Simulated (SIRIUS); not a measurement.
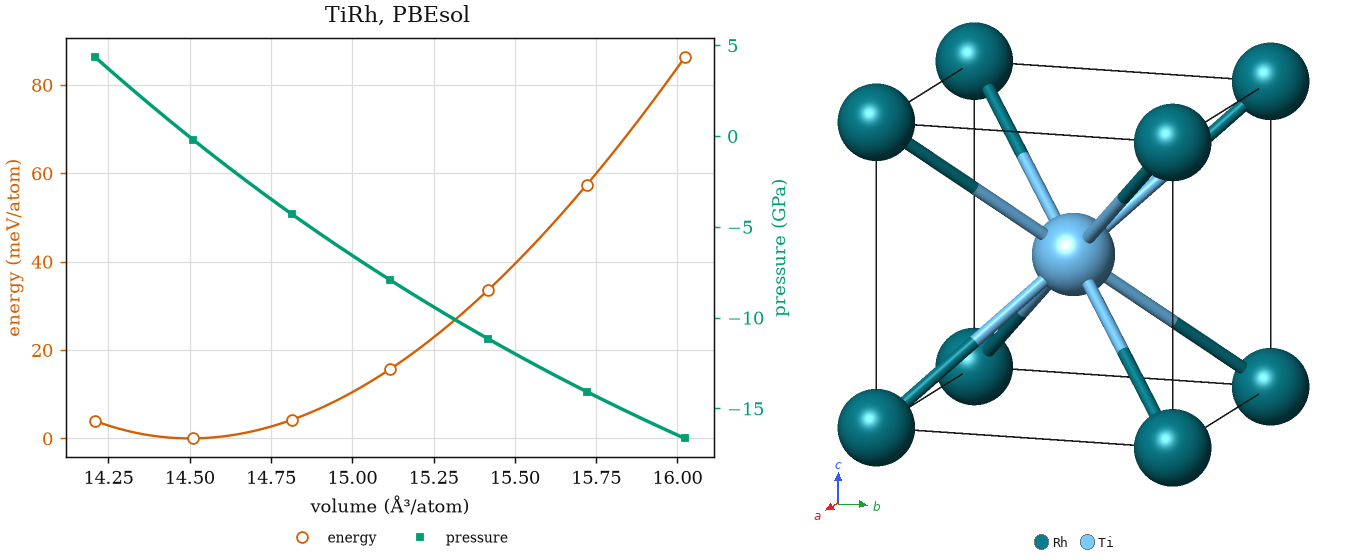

Figure. Energy and pressure against volume for TiRh, space group Pm-3m (No. 221). The conventional cell is drawn beside the plot.

A third-order Birch–Murnaghan fit gives V0 = 14.50 Å³/atom, B0 = 208 GPa and B′ = 4.5. The energy is 3.96 meV/atom at volume 14.21 Å³/atom and 86.29 meV/atom at 16.02 Å³/atom; the lowest computed point is at volume 14.51 Å³/atom (0.01 meV/atom), and no other minimum shows. The pressure falls from 4.35 GPa at volume 14.21 Å³/atom to −16.65 GPa at 16.02 Å³/atom, and changes sign near 14.50 Å³/atom.

Computed with SIRIUS 7.10.0: plane-wave DFT, no spin polarisation; energies at scaled volumes of the given cell, shape and fractions fixed, counted from the fit's minimum, third-order Birch-Murnaghan fit. Level: PBEsol.

k mesh 9×9×9; occupations Fermi–Dirac; smearing width 0.05 eV; potentials dojo sr pbesol 0.4.1 standard; wave cutoff 1202 eV; density cutoff 4809 eV.

Structure:
```xyz
2
Lattice="3.1152 0.0000 0.0000 0.0000 3.1152 0.0000 0.0000 0.0000 3.1152" Properties=species:S:1:pos:R:3 pbc="T T T"
Rh    0.0000    0.0000    0.0000
Ti    1.5576    1.5576    1.5576
```

Time and hardware: the PBEsol equation of state behind this (2 atoms in its input) took 7 min of wall time on one thread of Arm Neoverse V1. The host was shared with other jobs.
